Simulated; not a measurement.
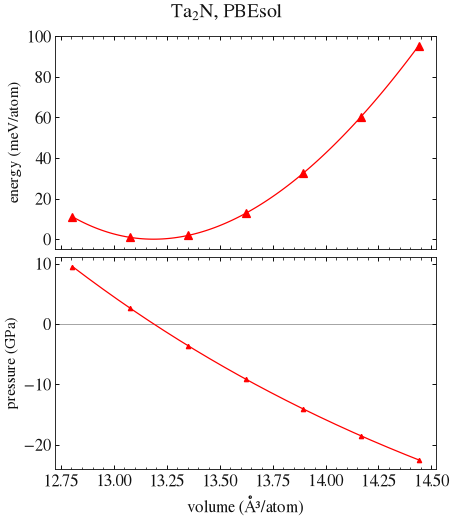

Calculation: plane-wave DFT, no spin polarisation; energies at scaled volumes of the given cell, shape and fractions fixed, counted from the fit's minimum, third-order Birch-Murnaghan fit. Level: PBEsol.

k mesh 10×10×6; occupations Fermi–Dirac; smearing width 0.05 eV; potentials built-in PAW; wave cutoff 420 eV; density cutoff 1680 eV.

Cell as given: a = 3.113 Å, b = 3.113 Å, c = 4.870 Å, α = 90.00°, β = 90.00°, γ = 120.00°; 3 atoms.

Figure. Energy and pressure against volume for Ta₂N, space group P-3m1 (No. 164).

A third-order Birch–Murnaghan fit gives V0 = 13.19 Å³/atom, B0 = 302 GPa and B′ = 4.3. The energy is 11.09 meV/atom at volume 12.80 Å³/atom and 95.26 meV/atom at 14.44 Å³/atom; the lowest computed point is at volume 13.08 Å³/atom (0.90 meV/atom), and no other minimum shows. The pressure falls from 9.51 GPa at volume 12.80 Å³/atom to −22.51 GPa at 14.44 Å³/atom, and changes sign near 13.19 Å³/atom.

Note: the atomic fractions, and in a volume scan the shape, are frozen while scaling, which makes layered, chain and framework solids too stiff.

Timing: a run of the PBEsol equation of state behind this (3 atoms in its input) needed 20 s (wall time) on one thread of Intel Xeon at 2.3 GHz. The host was shared, so the time is rough. The program was a development build.
